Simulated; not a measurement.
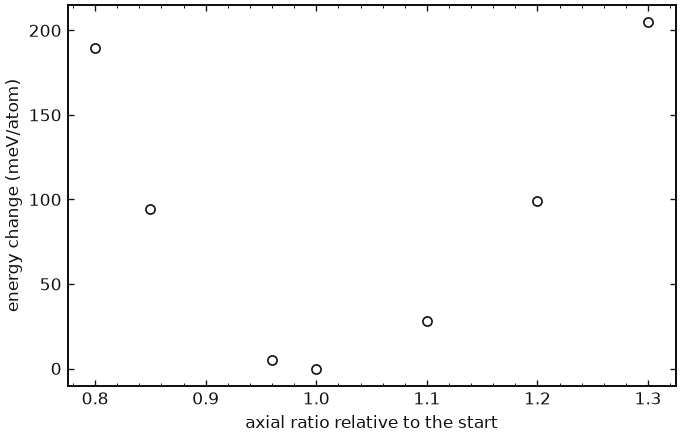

The figure shows the energy change against relative axial ratio for Mg, space group P6/mmm (No. 191).

The given structure:
```yaml
crystal:
  lattice:
    - [3.05030, 0.00000, 0.00000]
    - [-1.52515, 2.64164, 0.00000]
    - [0.00000, 0.00000, 3.04484]
  atoms:
    - { symbol: Mg, position: [0.00000, 0.00000, 0.00000] }
```

How it was computed, with an electronic-structure code: deformation of a crystal at fixed volume, lengths along the axis scaled against those across it, fractional coordinates fixed, by plane-wave density functional theory with PAW datasets, free energies less that of the undisturbed cell; scalar-relativistic. Level: LDA, no spin polarisation.

- wave cutoff: 420 eV
- k mesh: 21×21×18
- occupations: Gaussian
- smearing width: 0.15 eV
- k shift: (0, 0, 0) (mesh steps)
- start: as given
- path: axial
- axis direction: (0, 0, 1) (Cartesian unit vector)

The points at relative axial ratio 0.92 and 1.05 are left out of the plot. What values does the calculation give there?

```json
{"axial ratio relative to the start": "0.92", "energy change (meV/atom)": "23"}
{"axial ratio relative to the start": "1.05", "energy change (meV/atom)": "8"}
```

Keep in mind: reference crystal is not relaxed; the atomic fractions, and in a volume scan the shape, are frozen while scaling, which makes layered, chain and framework solids too stiff.

Time and hardware: 9 of the runs behind this (LDA single point) took 2.5 to 3.4 s of wall time each (median 2.9 s), on one thread (processor not recorded). Launch command: `dft run input.yaml --threads 1 --pin off --max-ram 1228MiB --backend cpu --events-out ev --progress --plain --runs-dir out`. The program was a development build.
